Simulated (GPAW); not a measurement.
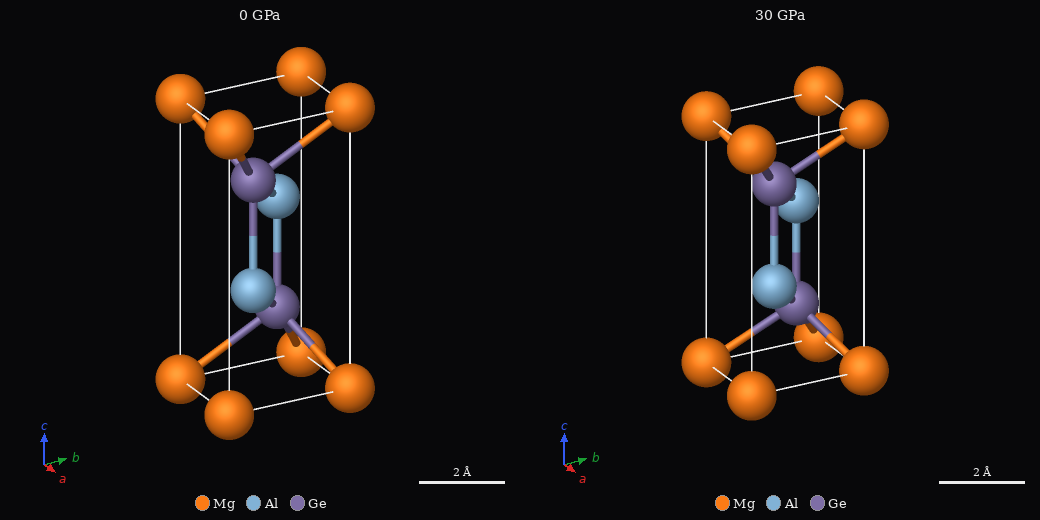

MgAl₂Ge₂, CaAl₂Si₂ type, space group P-3m1 (No. 164), relaxed (cell and atoms) under a series of hydrostatic pressures; the conventional cell is drawn at the lowest and the highest, to one scale (sticks follow a distance rule). The start was a structure listed in the Materials Project. It needn't be the stable form of this composition.

Alike in all runs: GPAW 26.7.0; functional PBEsol; potentials PAW data sets generated in the run's folder for this functional; cutoff 800 eV; k mesh 5 × 5 × 3 on the run's cell of 5 atoms; occupations fermi-dirac, width 0.05 eV; no spin polarisation; no spin-orbit coupling.

| pressure (GPa) | volume (Å³/atom) | a (Å) | c (Å) |
| --- | --- | --- | --- |
| -0.1 | 19.780 | 4.110 | 6.760 |
| 2.0 | 19.036 | 4.084 | 6.590 |
| 4.9 | ? | ? | ? |
| 9.9 | 17.361 | 3.985 | 6.313 |
| 19.9 | 16.003 | 3.893 | 6.097 |
| 30.1 | 15.003 | 3.820 | 5.936 |

### What equation of state do the given rows imply, and what volume does it predict for the missing row?

The fit gives V0 = 19.70 Å³/atom, B0 = 59 GPa and B0′ = 4.6, which puts the volume at 4.9 GPa at 18.35 Å³/atom. The run gave volume 18.312 Å³/atom; a 4.044 Å; c 6.465 Å.

### Which axis yields most up to 30 GPa?

The c axis: a −7.1 %, c −12.2 %, against −24.1 % in volume.

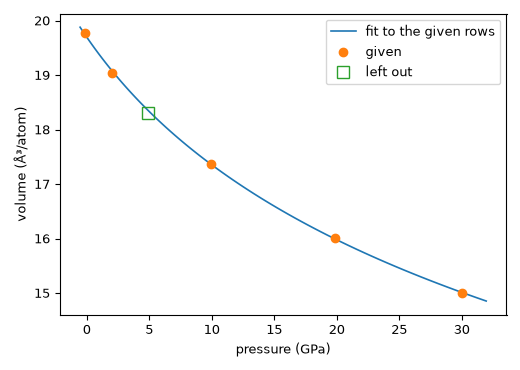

Volume against pressure, with the fit. The structure was kept in its own symmetry, so a change to another phase within this range wouldn't be seen.

Caveat: later steps reuse the first step's grids.

Cost: 6 timed runs behind this (PBEsol cell relaxation; inputs of 5 atoms) took 4 to 10 min of wall time each (median 8.8 min), on one thread of Arm Neoverse N1. The hosts were shared with other jobs, which can slow a run.
